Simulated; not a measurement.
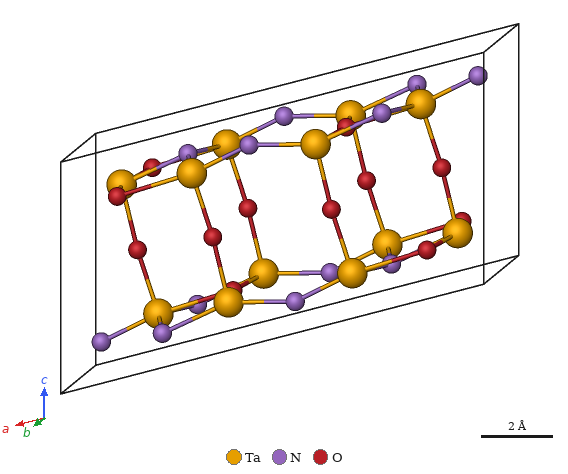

The crystal in a ball-and-stick representation, seen from a general direction. The lines enclose the conventional unit cell; boundary atoms appear with their images. Cell: a = 12.986 Å, b = 3.891 Å, c = 6.725 Å, α = 90.00°, β = 107.41°, γ = 90.00°.

The compound is TaNO. Space group: C2/m (No. 12). Lattice: base-centred monoclinic. There are 24 atoms in the cell: 8 Ta, 8 N, 8 O. Ta takes two kinds of site: 4i with three N and three O in a distorted octahedral arrangement (about 2.0 to 2.2 Å to N, 1.9 to 2.0 Å to O); 4i with four N and two O (about 1.9 to 2.2 Å to N, 1.9 to 2.3 Å to O). N takes two kinds of site: 4i with four Ta at about 2.0 to 2.2 Å; 4i with three Ta at about 1.9 to 2.2 Å. O takes two kinds of site: 4i with three Ta at about 2.0 to 2.3 Å; 4i with two Ta in a nearly linear arrangement at about 1.9 Å. Some metal-metal contacts may not be counted. The bonds build a three-dimensional framework.

The structure was taken from a structure as deposited in the Crystallography Open Database. The atoms were relaxed in a fixed cell with DFT, PBE, plane-wave PAW, scalar-relativistic.

The run behind this (12 atoms in its input) took 31 s (wall time) on 4 threads of Intel Xeon 6975P-C (Granite Rapids), with a peak memory of 1.2 GiB. Launch command: `dft run input.yaml --threads 4 --pin off --max-ram 8192MiB --backend cpu --events-out ev --progress --plain --runs-dir out`. The host was shared with other jobs. The program was a development build.
